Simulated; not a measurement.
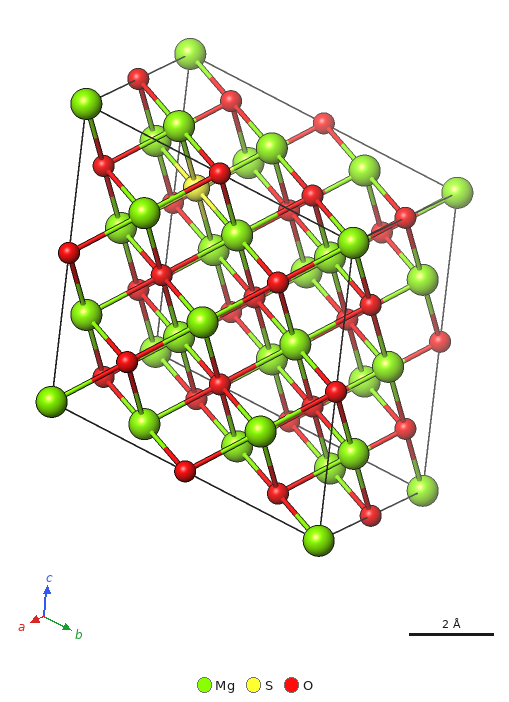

**Figure 1.** The structure as given in the input (ball-and-stick view of the cell of the calculation, seen slightly off an axis). An atom can appear more than once, as a periodic image. Near neighbours in the periodic cell (some may lie outside the picture): Mg has 5 O at 2.11 Å and 1 S at 2.11 Å; Mg has 6 O at 2.11 Å; S has 6 Mg at 2.11 Å; O has 6 Mg at 2.11 Å.

## Run report: Mg16SO15, geometry relaxation (part 1 of 2)

Mg16SO15 (defect cell, 32 atoms in the cell), computed with DFT PBEsol, scalar-relativistic, plane waves, PAW, no spin polarisation.

The structure derives from a Materials Project entry. It belongs to a series of runs on one base structure; here: S_O, charge +0, atoms relaxed at the host's cell.

## Output
```
Engine: dft, aarch64-unknown-linux-gnu
Pseudopotentials: kind: paw
Pseudopotential: Mg, paw, valence charge 10, recommended cutoff 420 eV (normal), Mg.paw
Pseudopotential: S, paw, valence charge 6, recommended cutoff 420 eV (normal), S.paw
Pseudopotential: O, paw, valence charge 6, recommended cutoff 420 eV (normal), O.paw
Functional definition: PBEsol
  exchange = pbesol_x
  correlation = pbesol_c
Crystal: 32 atoms, lattice volume = 299.335 Å³
Basis set: ecut = 420 eV, 5895 PW (Γ), exchange–correlation on 100×100×100 points (8 copies of the dense FFT grid, shifted against one another)
Bands: 160, of which v1, the nominal top of the filled ones, is band 128 counted from 1 (127 counted from 0)
Symmetry: 48 space group operations
Space group: Im-3m (ITA 229), of the structure as read, at distance tolerance 6.7e-5 Å
k-points: 2 of 8
Non-local potential: Mg, projectors of the file, l = 0: 3, l = 1: 2, l = 2: 1
Non-local potential: S, projectors of the file, l = 0: 2, l = 1: 2, l = 2: 2
Non-local potential: O, projectors of the file, l = 0: 2, l = 1: 2, l = 2: 1
PAW form: soft (Blöchl's): semilocal exchange-correlation on the pseudo side does not see the compensation charge
PAW frozen core: Mg, regenerated for the run's functional, and the local potential with it (the file was generated under x = pbe(κ = 0.804, μ = 0.2195149727645171), c = pbe(β = 0.06672455060314922))
PAW frozen core: S, regenerated for the run's functional, and the local potential with it (the file was generated under x = pbe(κ = 0.804, μ = 0.2195149727645171), c = pbe(β = 0.06672455060314922))
PAW frozen core: O, regenerated for the run's functional, and the local potential with it (the file was generated under x = pbe(κ = 0.804, μ = 0.2195149727645171), c = pbe(β = 0.06672455060314922))
PAW one-centre angular grid: Mg, 110 points (default); XC on 64 Gauss nodes
PAW one-centre angular grid: S, 110 points (default); XC on 64 Gauss nodes
PAW one-centre angular grid: O, 110 points (default); XC on 64 Gauss nodes
Initial density: superposition of atomic densities (neutral atoms: chi_scale 0, normalization atom), corrected by the library's trained network
Initial wavefunctions: pseudopotential atomic-orbital guess
Functional: x = pbesol(κ = 0.804, μ = 0.12345679012345678), c = pbesol(β = 0.046)
SCF iter   1: F=—  HF=-39933.473215 eV  |F-HF|=—  |Δ(HF+E_count)|=         —  Δρ=1.44e-2  dr2=4.90e-1  ethr=1.77e-3  ⟨swp⟩=6.0  Hψ=1371  notcnv=0  defer=10
preconditioner: auto → Resta (q_TF=auto, 2.658 Å⁻¹)  ε∞=3.5  [insulator: Δε(μ)=6.156 eV  Ē_g=15.410 eV  σ=0.020 eV  W_gap=1.00  n_scr=86 (ndim 8)  ℏωp=24.3 eV  f_vac=0.000  D(μ)=0.00/eV (n_scr^D=0)  ε∞_Penn≈3.5]
SCF iter   2: F=—  HF=-39933.321528 eV  |F-HF|=—  |Δ(HF+E_count)|=   1.52e-1  Δρ=2.51e-3  dr2=1.23e-2  ethr=1.91e-4  ⟨swp⟩=2.0  Hψ=496  notcnv=0  defer=51
SCF iter   3: F=—  HF=-39933.318669 eV  |F-HF|=—  |Δ(HF+E_count)|=   2.86e-3  Δρ=1.23e-3  dr2=3.50e-3  ethr=4.81e-6  ⟨swp⟩=2.0  Hψ=380  notcnv=0  defer=51
SCF iter   4: F=—  HF=-39933.318348 eV  |F-HF|=—  |Δ(HF+E_count)|=   3.21e-4  Δρ=2.23e-4  dr2=8.82e-5  ethr=1.37e-6  ⟨swp⟩=2.0  Hψ=380  notcnv=0  defer=51
iter 5 did not close the SCF: its close was put off for the readings that it lacked (scf_convergence_deferred on its scf_iter line)
SCF iter   5: F=-39933.318360 eV  HF=-39933.318361 eV  |F-HF|=3.91e-7  |Δ(HF+E_count)|=   1.30e-5  Δρ=3.72e-5  dr2=2.87e-6  ethr=3.45e-8  ⟨swp⟩=2.0  Hψ=391  notcnv=0  defer=51
SCF iter   6: F=-39933.318360 eV  HF=-39933.318362 eV  |F-HF|=1.93e-6  |Δ(HF+E_count)|=   1.19e-6  Δρ=3.22e-5  dr2=2.25e-6  ethr=1.12e-9  ⟨swp⟩=14.0  Hψ=2624  notcnv=0
SCF 1 converged in 6 iterations: F = -39933.318360 eV  dr2 = 2.25e-6
  greatest PAW one-centre occupation: 1.000 electrons in one spin orbital (limit 2), on the Mg atom at site 4 (counted from 0), in its partial waves of l = 1
relax step   1: F+E_penalty+E_count = -39933.31836003 eV  Δ(F+E_penalty+E_count) = +0.000e0 eV  max|allowed force component| = 3.973e0 eV/Å  Δτ_max = 0.0000 Å  (6 SCF iters, dr2 threshold 2.25e-5 eV, accepted)
Initial density: handed on by an earlier stage of this run
Initial wavefunctions: those handed on with the density
iter 1 solved again at ethr=7.93e-5 eV; its pass at ethr=3.10e-3 eV (dr2=2.03e-1 eV) is discarded
SCF iter   1: F=—  HF=-39934.914543 eV  |F-HF|=—  |Δ(HF+E_count)|=         —  Δρ=9.98e-3  dr2=2.03e-1  ethr=7.93e-5  ⟨swp⟩=1.5  Hψ=995  notcnv=0  defer=54
preconditioner: auto → Resta (q_TF=auto, 2.658 Å⁻¹)  ε∞=3.4  [insulator: Δε(μ)=5.771 eV  Ē_g=15.531 eV  σ=0.020 eV  W_gap=1.00  n_scr=86 (ndim 8)  ℏωp=24.3 eV  f_vac=0.000  D(μ)=0.00/eV (n_scr^D=0)  ε∞_Penn≈3.4]
SCF iter   2: F=—  HF=-39934.876139 eV  |F-HF|=—  |Δ(HF+E_count)|=   3.84e-2  Δρ=4.98e-3  dr2=4.90e-2  ethr=7.93e-5  ⟨swp⟩=2.5  Hψ=376  notcnv=0  defer=54
SCF iter   3: F=—  HF=-39934.867102 eV  |F-HF|=—  |Δ(HF+E_count)|=   9.04e-3  Δρ=1.69e-3  dr2=6.56e-3  ethr=1.92e-5  ⟨swp⟩=2.0  Hψ=490  notcnv=0  defer=54
SCF iter   4: F=—  HF=-39934.865676 eV  |F-HF|=—  |Δ(HF+E_count)|=   1.43e-3  Δρ=3.24e-4  dr2=1.83e-4  ethr=2.56e-6  ⟨swp⟩=2.0  Hψ=506  notcnv=0  defer=54
SCF iter   5: F=—  HF=-39934.865712 eV  |F-HF|=—  |Δ(HF+E_count)|=   3.59e-5  Δρ=1.24e-4  dr2=2.94e-5  ethr=3.91e-8  ⟨swp⟩=14.0  Hψ=2728  notcnv=0
SCF iter   6: F=-39934.865706 eV  HF=-39934.865707 eV  |F-HF|=1.14e-6  |Δ(HF+E_count)|=   5.23e-6  Δρ=3.38e-5  dr2=2.48e-6  ethr=1.15e-8  ⟨swp⟩=11.0  Hψ=2640  notcnv=0
SCF 2 converged in 6 iterations: F = -39934.865706 eV  dr2 = 2.48e-6
  greatest PAW one-centre occupation: 1.000 electrons in one spin orbital (limit 2), on the Mg atom at site 11 (counted from 0), in its partial waves of l = 0
relax step   2: F+E_penalty+E_count = -39934.86570576 eV  Δ(F+E_penalty+E_count) = -1.547e0 eV  max|allowed force component| = 1.327e0 eV/Å  Δτ_max = 0.0956 Å  (6 SCF iters, dr2 threshold 1.00e-4 eV, accepted)
SCF iter   1: F=—  HF=-39935.195782 eV  |F-HF|=—  |Δ(HF+E_count)|=         —  Δρ=6.19e-3  dr2=9.59e-2  ethr=4.09e-4  ⟨swp⟩=5.0  Hψ=634  notcnv=0  defer=54
preconditioner: auto → Resta (q_TF=auto, 2.658 Å⁻¹)  ε∞=3.4  [insulator: Δε(μ)=5.763 eV  Ē_g=15.545 eV  σ=0.020 eV  W_gap=1.00  n_scr=86 (ndim 8)  ℏωp=24.3 eV  f_vac=0.000  D(μ)=0.00/eV (n_scr^D=0)  ε∞_Penn≈3.4]
SCF iter   2: F=—  HF=-39935.177773 eV  |F-HF|=—  |Δ(HF+E_count)|=   1.80e-2  Δρ=2.98e-3  dr2=2.18e-2  ethr=3.75e-5  ⟨swp⟩=2.0  Hψ=400  notcnv=0  defer=54
SCF iter   3: F=—  HF=-39935.173666 eV  |F-HF|=—  |Δ(HF+E_count)|=   4.11e-3  Δρ=1.06e-3  dr2=2.85e-3  ethr=8.50e-6  ⟨swp⟩=2.5  Hψ=501  notcnv=0  defer=54
SCF iter   4: F=—  HF=-39935.173076 eV  |F-HF|=—  |Δ(HF+E_count)|=   5.90e-4  Δρ=2.08e-4  dr2=6.49e-5  ethr=1.11e-6  ⟨swp⟩=2.0  Hψ=517  notcnv=0  defer=54
SCF iter   5: F=-39935.173082 eV  HF=-39935.173090 eV  |F-HF|=8.25e-6  |Δ(HF+E_count)|=   1.43e-5  Δρ=8.36e-5  dr2=1.28e-5  ethr=2.53e-8  ⟨swp⟩=15.0  Hψ=3011  notcnv=0
SCF 3 converged in 5 iterations: F = -39935.173082 eV  dr2 = 1.28e-5
relax step   3: F+E_penalty+E_count = -39935.17308206 eV  Δ(F+E_penalty+E_count) = -3.074e-1 eV  max|allowed force component| = 1.098e-1 eV/Å  Δτ_max = 0.0540 Å  (5 SCF iters, dr2 threshold 1.00e-4 eV, accepted)
SCF iter   1: F=—  HF=-39935.175958 eV  |F-HF|=—  |Δ(HF+E_count)|=         —  Δρ=5.87e-4  dr2=9.49e-4  ethr=3.72e-6  ⟨swp⟩=3.0  Hψ=529  notcnv=0  defer=54
preconditioner: auto → Resta (q_TF=auto, 2.658 Å⁻¹)  ε∞=3.4  [insulator: Δε(μ)=5.877 eV  Ē_g=15.534 eV  σ=0.020 eV  W_gap=1.00  n_scr=86 (ndim 8)  ℏωp=24.3 eV  f_vac=0.000  D(μ)=0.00/eV (n_scr^D=0)  ε∞_Penn≈3.4]
SCF iter   2: F=—  HF=-39935.175783 eV  |F-HF|=—  |Δ(HF+E_count)|=   1.75e-4  Δρ=2.77e-4  dr2=2.12e-4  ethr=3.71e-7  ⟨swp⟩=1.5  Hψ=370  notcnv=0  defer=54
SCF iter   3: F=—  HF=-39935.175744 eV  |F-HF|=—  |Δ(HF+E_count)|=   3.96e-5  Δρ=1.06e-4  dr2=3.11e-5  ethr=8.29e-8  ⟨swp⟩=2.0  Hψ=490  notcnv=0  defer=54
SCF iter   4: F=—  HF=-39935.175503 eV  |F-HF|=—  |Δ(HF+E_count)|=   2.41e-4  Δρ=2.16e-5  dr2=6.92e-7  ethr=1.21e-8  ⟨swp⟩=2.0  Hψ=490  notcnv=0  defer=54
SCF iter   5: F=—  HF=-39935.175503 eV  |F-HF|=—  |Δ(HF+E_count)|=   1.29e-7  Δρ=8.13e-6  dr2=1.19e-7  ethr=3.91e-11  ⟨swp⟩=13.0  Hψ=2444  notcnv=0
SCF iter   6: F=-39935.175503 eV  HF=-39935.175503 eV  |F-HF|=2.44e-9  |Δ(HF+E_count)|=   2.02e-8  Δρ=1.96e-6  dr2=7.58e-9  ethr=3.91e-11  ⟨swp⟩=7.0  Hψ=1701  notcnv=0
SCF 4 converged in 6 iterations: F = -39935.175503 eV  dr2 = 7.58e-9
  greatest PAW one-centre occupation: 1.000 electrons in one spin orbital (limit 2), on the Mg atom at site 4 (counted from 0), in its partial waves of l = 0
relax step   4: F+E_penalty+E_count = -39935.17550306 eV  Δ(F+E_penalty+E_count) = -2.421e-3 eV  max|allowed force component| = 2.174e-4 eV/Å  Δτ_max = 0.0050 Å  (6 SCF iters, accepted)
```

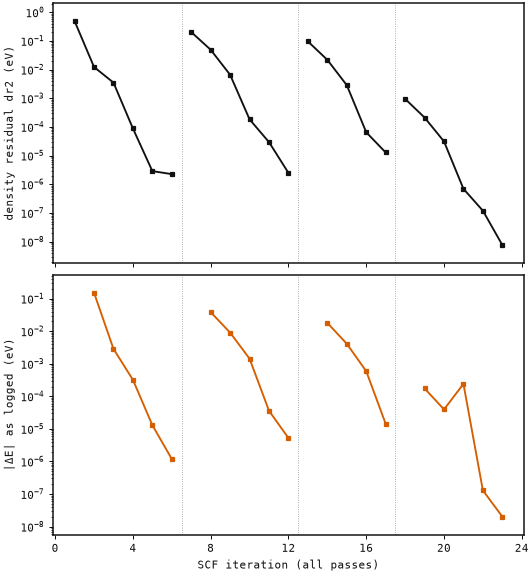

**Figure 2.** Convergence of the self-consistent field: density residual dr2 and size of the energy change against the SCF iteration. The dotted lines part the SCF passes of the relaxation: geometry steps, rejected trials and re-solves on a re-selected basis. The passes take 6, 6, 5 and 6 iterations.

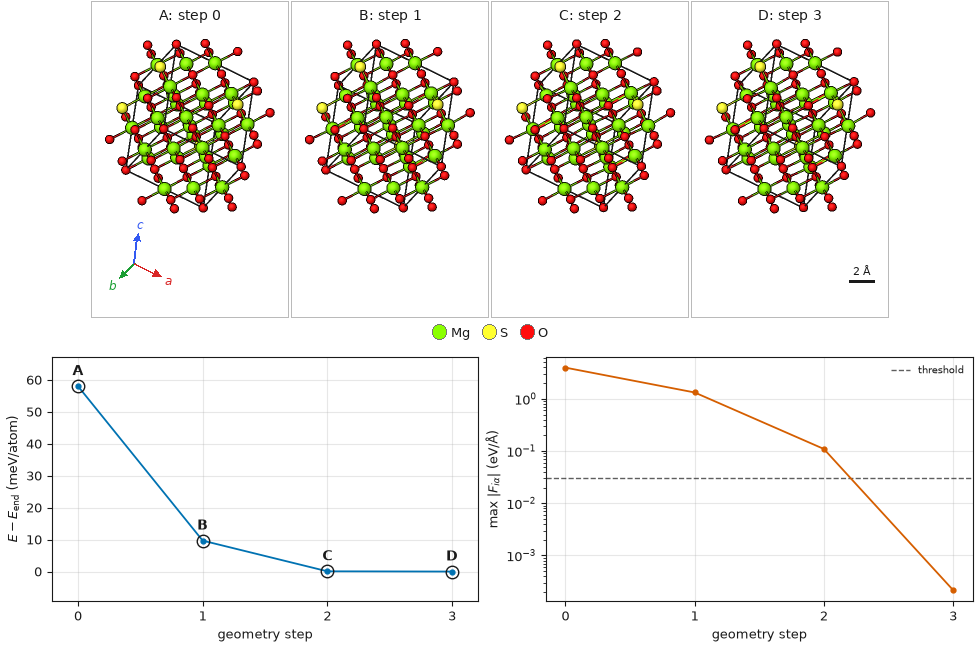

**Figure 3.** Frames of the relaxation (ball-and-stick view of the cell of the calculation (origin shifted), with bonded neighbours outside it, seen at an oblique angle) above the curves, on which the letters mark them (the first geometry is step 0 here and step 1 in the log).

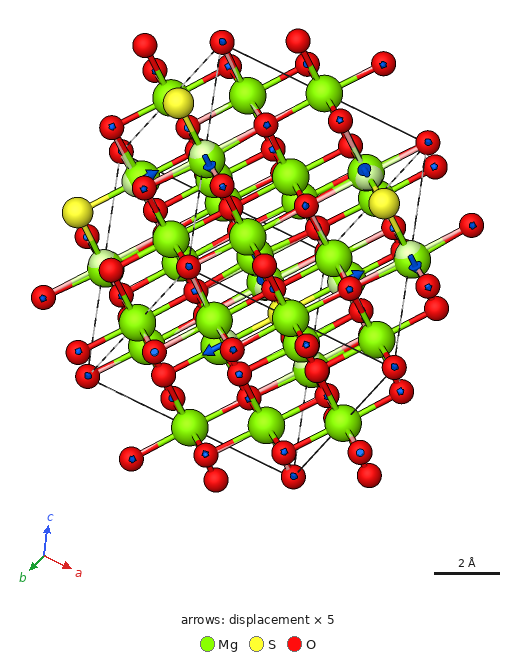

**Figure 4.** Start (faint) and end (solid) with the displacements as blue arrows, magnified 5 times (ball-and-stick view of the cell of the calculation (origin shifted), with bonded neighbours outside it, seen at an oblique angle). Over 3 geometry steps the energy falls by 58.0 meV per atom. Largest force component: 4 eV/Å at the start, 0.00022 eV/Å at the end. The largest moves, 0.15 Å, are those of Mg1, Mg3, Mg5, Mg7, Mg11 and Mg12. Largest moves by element: Mg 0.15 Å, O 0.05 Å. S stays in place. The cell doesn't change. Among the contacts that change: Mg11–S17 2.107 → 2.262 Å, Mg11–O27 2.107 → 1.952 Å, Mg11–O19 2.107 → 2.144 Å, Mg10–O20 2.107 → 2.074 Å. Among the angles that change: O19–Mg3–O31 180.0° → 173.5°, Mg1–O31–Mg3 90.0° → 96.5°, Mg1–O31–Mg15 90.0° → 85.8°. (Atoms are counted from 1 in the order of the input.)

```
SCF converged after 6 iterations
Free energy (F): -39935.175503 eV
Harris-Foulkes:  -39935.175503 eV  (|F-HF|=2.44e-9)
Internal energy: -39935.175503 eV  (E = F + TS)
E sigma→0 (E₀):  -39935.175503 eV
Fermi energy:    11.587765 eV
--- Per-component energies (eV) ---
  E_band       = -4572.318290
  E_kinetic    = 4031.651857
  E_local      = -25535.284449  (includes V_loc(G=0)·N_el)
  E_nonlocal   = 2282.401178
  E_hartree    = 8869.857241
  E_xc         = -1693.669961
  E_vxc        = -2146.415261  (∫ρ·V_xc dr)
  E_paw        = -7359.432919  (= ΣΔE_a)
  E_vpaw       = -944.419710  (= ΣTr[D̂ρ^β])
  E_aug_tail   = 0.037683  (compensation charges beyond the density's cutoff)
  E_ewald      = -20532.269197
  E_core_change = 1.533064  (= ΣΔE_core)
  E_smearing   = -0.000000  (= −TS)
  E_closure    = 0.000000  (closes the sum)
  Σ components = -39935.175503   (vs F -39935.175503, Δ=0.00e0)
--- Forces (eV/Å), atoms counted from 1 ---
  atom   1  Mg    -0.00017972     0.00000000    -0.00000000
  atom   2  Mg    -0.00000000     0.00000000    -0.00000000
  atom   3  Mg     0.00000000     0.00000000    -0.00017972
  atom   4  Mg     0.00000000     0.00000000     0.00000000
  atom   5  Mg     0.00000000     0.00000000     0.00017972
  atom   6  Mg     0.00000000     0.00000000    -0.00000000
  atom   7  Mg     0.00000000     0.00017972     0.00000000
  atom   8  Mg     0.00000000    -0.00000000     0.00000000
  atom   9  Mg     0.00000000     0.00000000     0.00000000
  atom  10  Mg    -0.00000000     0.00000000    -0.00000000
  atom  11  Mg     0.00017972    -0.00000000     0.00000000
  atom  12  Mg     0.00000000    -0.00017972     0.00000000
  atom  13  Mg     0.00000000     0.00000000    -0.00000000
  atom  14  Mg    -0.00000000     0.00000000     0.00000000
  atom  15  Mg     0.00000000     0.00000000     0.00000000
  atom  16  Mg     0.00000000     0.00000000     0.00000000
  atom  17  S     -0.00000000    -0.00000000     0.00000000
  atom  18  O     -0.00021740    -0.00021740     0.00000000
  atom  19  O      0.00021740     0.00000000    -0.00021740
  atom  20  O      0.00000000    -0.00021740    -0.00021740
  atom  21  O      0.00021740     0.00000000     0.00021740
  atom  22  O     -0.00000000     0.00000000     0.00000000
  atom  23  O      0.00021740     0.00021740    -0.00000000
  atom  24  O     -0.00021740    -0.00000000     0.00021740
  atom  25  O     -0.00000000     0.00000000    -0.00000000
  atom  26  O     -0.00021740     0.00021740     0.00000000
  atom  27  O      0.00000000     0.00000000     0.00000000
  atom  28  O      0.00021740    -0.00021740    -0.00000000
  atom  29  O     -0.00000000    -0.00021740     0.00021740
  atom  30  O     -0.00000000     0.00021740    -0.00021740
  atom  31  O     -0.00021740    -0.00000000    -0.00021740
  atom  32  O     -0.00000000     0.00021740     0.00021740
  max |Σ_I F_I| component: 1.36e-19 eV/Å
--- Band table (eV) ---
  k-point 0: bands = ["-63.5005", "-63.4995", "-63.4995", "-63.4995", "-63.4986", "-63.4986", "-63.4378", "-63.4378", "-63.4378", "-63.4348", "-63.4348", "-63.4348", "-63.4170", "-63.4169", "-63.4169", "-63.4169", "-30.4969", "-30.4969", "-30.4969", "-30.4951", "-30.4742", "-30.4742", "-30.4685", "-30.4685", "-30.4685", "-30.4620", "-30.4620", "-30.4620", "-30.4575", "-30.4575", "-30.4575", "-30.4503", "-30.4503", "-30.4503", "-30.4172", "-30.4172", "-30.4172", "-30.4154", "-30.4154", "-30.4039", "-30.4039", "-30.4039", "-30.4012", "-30.3905", "-30.3905", "-30.3905", "-30.3808", "-30.3808", "-30.3808", "-30.3760", "-30.3750", "-30.3750", "-30.3737", "-30.3737", "-30.3737", "-30.3702", "-30.3685", "-30.3685", "-30.3685", "-30.3550", "-30.3550", "-30.3550", "-30.3525", "-30.3525", "-8.4233", "-8.4233", "-8.4233", "-7.9331", "-7.6606", "-7.6606", "-7.6606", "-7.3296", "-7.3296", "-7.3296", "-7.3162", "-7.3162", "-7.2717", "-7.2717", "-7.2717", "-2.5960", "4.2739", "4.2739", "4.2963", "4.2963", "4.2963", "4.3964", "4.3964", "4.3964", "4.5182", "4.5182", "4.5182", "4.7935", "5.5232", "5.5984", "5.5984", "5.5984", "6.2763", "6.2763", "6.2763", "6.3458", "6.3458", "6.3458", "6.5015", "6.5020", "6.5020", "6.5781", "6.5781", "6.5781", "7.0458", "7.0458", "7.1785", "7.1785", "7.1785", "7.2539", "7.4485", "7.4485", "7.4485", "7.6511", "7.6511", "7.6511", "7.9727", "7.9727", "7.9739", "7.9739", "7.9739", "8.6434", "8.6434", "8.6434", "15.3506", "15.3506", "15.3506", "16.0720", "17.0815", "17.0815", "17.0845", "17.0845", "17.0845", "17.7975", "17.7975", "17.7975", "18.0373", "18.0373", "18.0373", "18.8401", "18.8401", "18.9218", "19.5139", "19.5139", "19.5139", "19.9133", "19.9133", "19.9133", "20.0925", "20.0925", "20.3613", "20.3613", "20.3613", "20.4481", "20.6408", "20.6408"]
```

Cost: the PBEsol relaxation behind this (32 atoms in its input) took 6.8 s of wall time on 8 threads of Arm Neoverse V1, with a peak memory of 0.77 GiB. The command was `dft run input.yaml --threads 8 --pin off --max-ram 16384MiB --backend cpu --events-out ev --progress --plain --runs-dir out`. The machine was shared with other jobs. The program was a development build.
